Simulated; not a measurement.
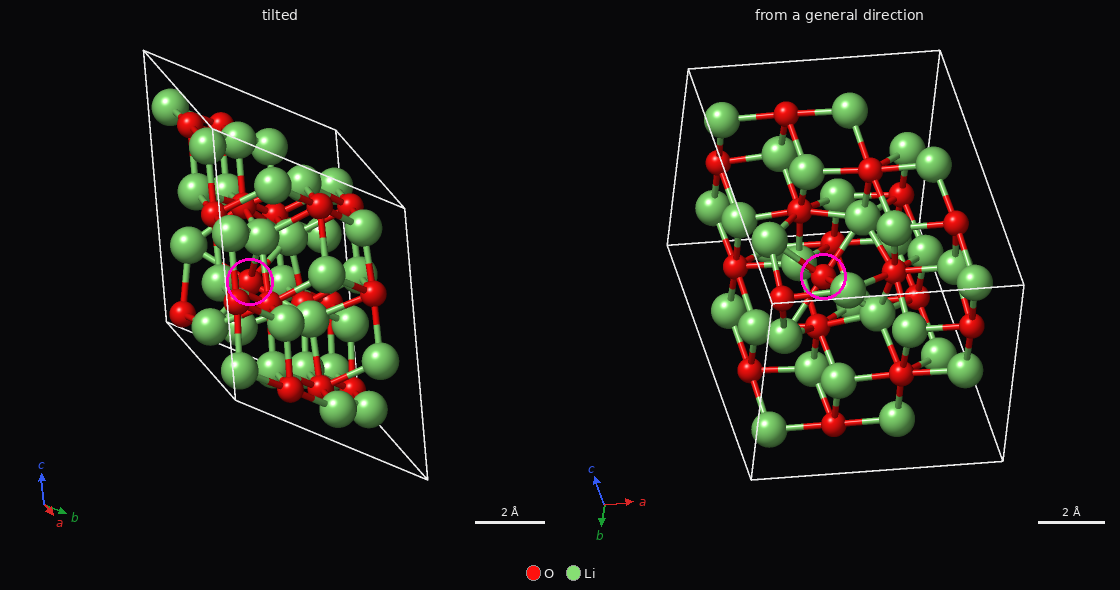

View slightly off an axis and from a general direction, drawn as a ball-and-stick model. The frame is the supercell; atoms at its boundary are shown with their periodic copies. The host is Li$_{2}$O, in a cell of 48 sites, and the cell is neutral. A ring marks the defect's site.

**How does this supercell depart from the perfect host?**

Oxygen on a lithium site (an antisite). It is bonded to six Li in an octahedral arrangement at about 2.2 Å.

Results below were computed with DFT PBE, scalar-relativistic, plane waves, PAW; the settings were wavefunction cutoff 420 eV, a 2×2×2 grid in reciprocal space, Gaussian smearing of 0.01 eV, collinear spins.

**Does the cell have a net magnetic moment?**

Yes, a net moment of 3.0 μB per cell in this solution.

The atoms were relaxed in the host's cell with DFT PBE, scalar-relativistic, plane waves, PAW.

Timing: the PBE relaxation behind this (48 atoms in its input) took 56 s of wall time on 4 threads (processor not recorded). Launch command: `dft run input.yaml --threads 4 --pin off --max-ram 6144MiB --backend cpu --events-out ev --progress --plain --runs-dir out`. The program was a development build.
